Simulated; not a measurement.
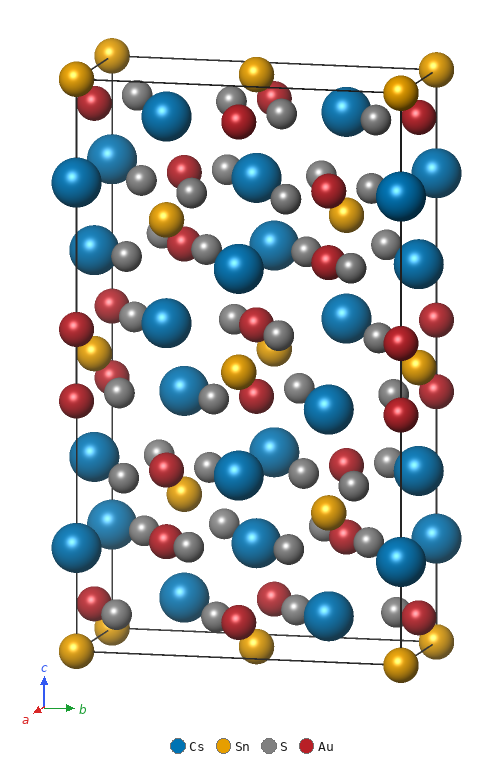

Spheres-only representation of a periodic structure, projected slightly off an axis. The edges of the conventional unit cell are marked.

Cs2SnAu2S4, space group Fddd (No. 70), a = 6.185 Å, b = 14.491 Å, c = 25.109 Å, α = 90.00°, β = 90.00°, γ = 90.00°. The cell started as a structure listed in the Materials Project. Earlier steps of the study may have refined or changed the cell and positions. It was run through an electronic-structure code as a DFT input.

This one geometry was computed with an electronic-structure code (DFT, plane waves, PAW) at five levels of theory: PBE with spin-orbit coupling, PBE0, HSE06, r2SCAN and PBE. It was relaxed beforehand with r2SCAN.

Question: How does the band gap change with the level of theory?

Answer: PBE with spin-orbit coupling: a gap of 1.92 eV, indirect; PBE: a gap of 2.06 eV, indirect; r2SCAN: a gap of 2.41 eV, indirect; HSE06: a gap of 3.08 eV, indirect; PBE0: a gap of 3.77 eV, indirect.

Question: Collect the results in a table.

Answer:
| level | cutoff (eV) | k-mesh of the run's cell | gap (eV) | pressure (GPa) |
| --- | --- | --- | --- | --- |
| PBE with spin-orbit coupling | 420 | 6×6×6 | 1.92 | 1.2 |
| PBE0 | 420 | 4×4×4 | 3.77 | 0.1 |
| HSE06 | 420 | 4×4×4 | 3.08 | 0.2 |
| r2SCAN | 500 | 6×6×6 | 2.41 | 0.0 |
| PBE | 420 | 6×6×6 | 2.06 | 1.3 |

Gaps are taken on the k-mesh or band path of each run.

Timing: 5 timed runs behind this (inputs of 18 atoms) took 8 s to 6.4 min of wall time each (median 14 s), on one NVIDIA H100 GPU, with 4 threads of AMD EPYC 7R13 (Zen 3). For example: PBE band structure, 8 s; r2SCAN single point, 9.8 s; HSE06 single point, 5.3 min; PBE0 single point, 6.4 min. Each time covers all that its run computed. The hosts were shared with other jobs. The program was a development build.
